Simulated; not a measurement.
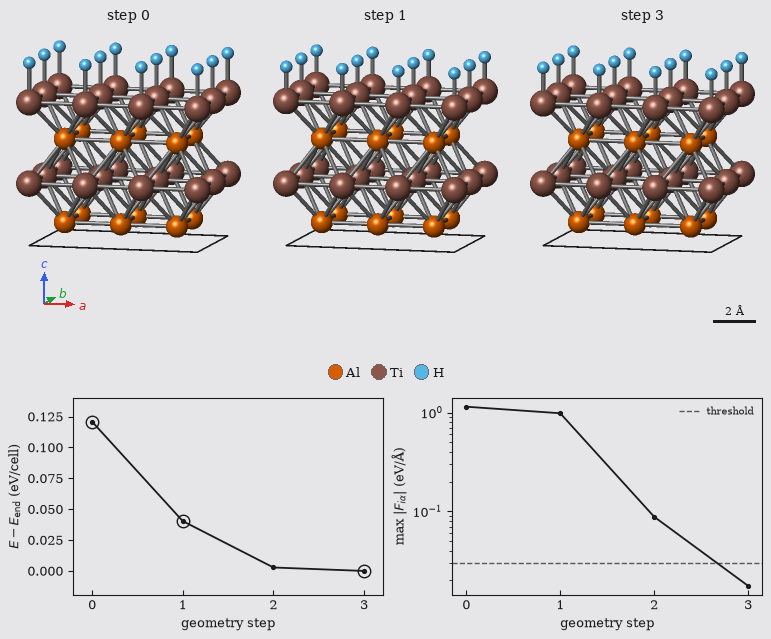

Frames of a constrained relaxation of a slab of composition Ti₂Al₂H (cut from the P4/mmm phase), marked on the history of the run. A ball-and-stick model of the 3 × 2 repeat of the cell, outlined in the plane, without the vacuum, seen slightly off an axis.

Case: H put at a top Ti site. The slab is the (0 0 1) face of TiAl with H on it. 2 atoms are held fixed.

These are results of an electronic-structure code, DFT PBEsol, scalar-relativistic, plane waves, PAW, not measurements. (plane-wave cutoff 420 eV; k-point mesh 10 × 10 × 1; occupations gaussian; smearing width 0.1 eV; no spin polarisation; dipole correction; atoms relaxed in a fixed cell; force threshold 0.03 eV/Å; at most 70 steps)

What happens along the run?

The atom that moves furthest is the H atom (0.24 Å along the normal (−c)). Largest moves by element: H 0.24 Å, Ti 0.06 Å, Al 0.04 Å. The cell doesn't change. Among the contacts that change: H–Ti 1.920 → 1.738 Å, Al–Ti 2.835 → 2.806 Å, Al–Ti 2.756 → 2.745 Å. The energy falls by 0.121 eV per cell of the calculation in 3 geometry steps. Largest force component left free by the constraints: 1.1 eV/Å at the start, 0.018 eV/Å at the end. Cost: 45 s on 1 thread of Arm Neoverse V1 (shared host), peak memory 0.41 GiB. From step 0 to 1: the H atom moves most (0.19 Å), energy −80.5 meV per cell of the calculation. From step 1 to 3: a Ti atom moves most (0.12 Å), energy −40.4 meV per cell of the calculation.

```json
{"step": "0", "E − E(0), meV/atom": "0.00", "largest force component, eV/Å": "1.1456"}
{"step": "1", "E − E(0), meV/atom": "-16.11", "largest force component, eV/Å": "0.9832"}
{"step": "2", "E − E(0), meV/atom": "-23.62", "largest force component, eV/Å": "0.0879"}
{"step": "3", "E − E(0), meV/atom": "-24.18", "largest force component, eV/Å": "0.0175"}
```

Limits of the set-up: the periodic images lie only 2.8 Å apart, so the values are limited by the cell's size.
